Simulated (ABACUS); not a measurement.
The calculation's input:

```
INPUT_PARAMETERS
suffix              PtS2
calculation         scf
basis_type          pw
pseudo_dir          ./
symmetry            1
dft_functional      LDA_X+LDA_C_PW
ecutwfc             84
pseudo_rcut         7
nspin               1
nbands              25
ks_solver           dav
smearing_method     fd
smearing_sigma      0.00367493
scf_thr             1e-08
scf_nmax            100
mixing_type         broyden
mixing_beta         0.7
cal_force           1
cal_stress          1
out_chg             1
out_pot             2
out_elf             1
```

Run with:

```sh
OMP_NUM_THREADS=1 mpirun -np 4 abacus > log
```

Below, planes, directions and counts refer to the conventional cell (a = 3.54 Å, b = 3.54 Å, c = 5.04 Å, α = 90.00°, β = 90.00°, γ = 120.00°).

Space group P-3m1; not relaxed (largest force 0.8 eV/Å); computed pressure about 3 GPa in this cell.

Computed with Kohn-Sham DFT of a periodic cell, LDA-PW92, PseudoDojo NC SR 0.4.1 LDA standard in ABACUS.

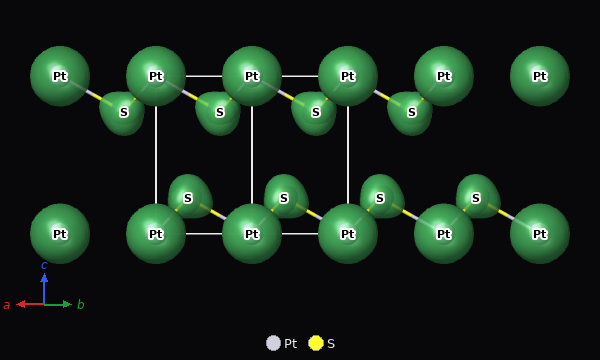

PtS$_{2}$. Isosurface of the valence charge density (pseudo) at 1 e/Å³ (green), seen along [110]. Sticks mark near contacts.

> Which contacts does the surface bridge?

At this value the density breaks into separate islands; it holds about 55 % of the electrons treated as valence. It bridges none of the near contacts. It is pinched off along the sampled Pt–S (2.34 Å) contacts. On the grid the lowest density along these lines, outside the cores, is 0.73 e/Å³ (Pt–S, 2.34 Å).

> Does the calculation make it a metal, or give it a gap?

It is gapped, with a Kohn–Sham gap of 0.72 eV at the computed k-points (the band edges may lie off the mesh, which would make the gap smaller).

The LDA-PW92 band structure behind this (3 atoms in its input) took 23 s on 4 MPI ranks of Intel Xeon Platinum 8259CL (Skylake/Cascade Lake). The host was shared with other jobs.
